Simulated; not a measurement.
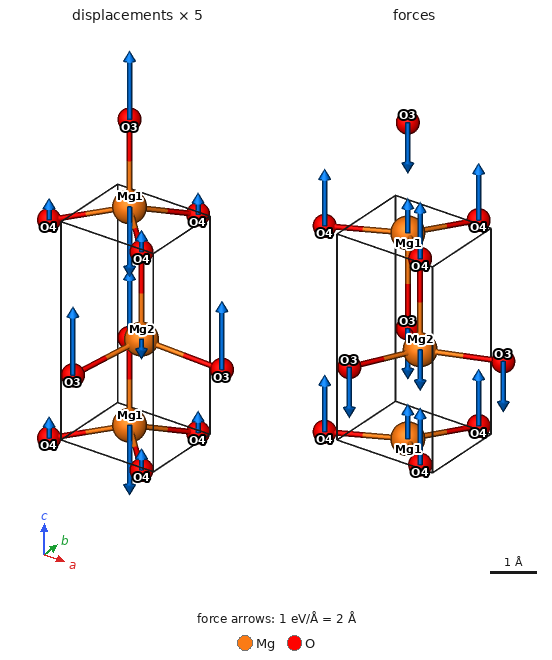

Left: a symmetric starting cell of MgO, with blue arrows for the displacements applied to it (without the part that the change of the cell carries along). Right: the displaced structure with the computed forces. Besides, the cell is strained by −5.7 % along c and +3.3 % across it (volume +0.7 %). A ball-and-stick model of the cell of the calculation, seen slightly off an axis.

Theory: DFT PBE, scalar-relativistic, plane waves, PAW. (plane-wave cutoff 420 eV; k-point mesh 9 × 9 × 6; occupations gaussian; smearing width 0.02 eV; no spin polarisation)

How do the forces relate to the distortion?

Atoms are displaced by up to 0.32 Å (root mean square over those that move 0.24 Å) relative to the cell: Mg1 0.32 Å along −c, O3 0.32 Å along +c. No relaxation follows. The starting cell wasn't computed here and needn't be at equilibrium, so the pressure needn't be due to the change alone. The pressure is 0.5 GPa (not all of it need come from the change, since the unchanged cell can be under pressure at this level too). The principal stresses (compression positive) are −4.8 GPa along c and 3.2 GPa across it. The largest force is 0.66 eV/Å, on O4, along +c. The forces point partly back along the displacements (cosine −0.40). Some distances before and after: Mg–O 2.988 → 2.181 Å, Mg–O 1.995 → 2.077 to 2.519 Å. New contacts form: Mg1–O3 (2.99 → 2.18 Å). The space group (tolerance 0.01 Å) goes from P6_3mc (No. 186) to P3m1 (No. 156).

The PBE single point behind this (4 atoms in its input) needed 5 s (wall time) on one thread (processor not recorded). Command: `dft run input.yaml --threads 1 --pin off --max-ram 1331MiB --backend cpu --events-out ev --progress --plain --runs-dir out`. The program was a development build.
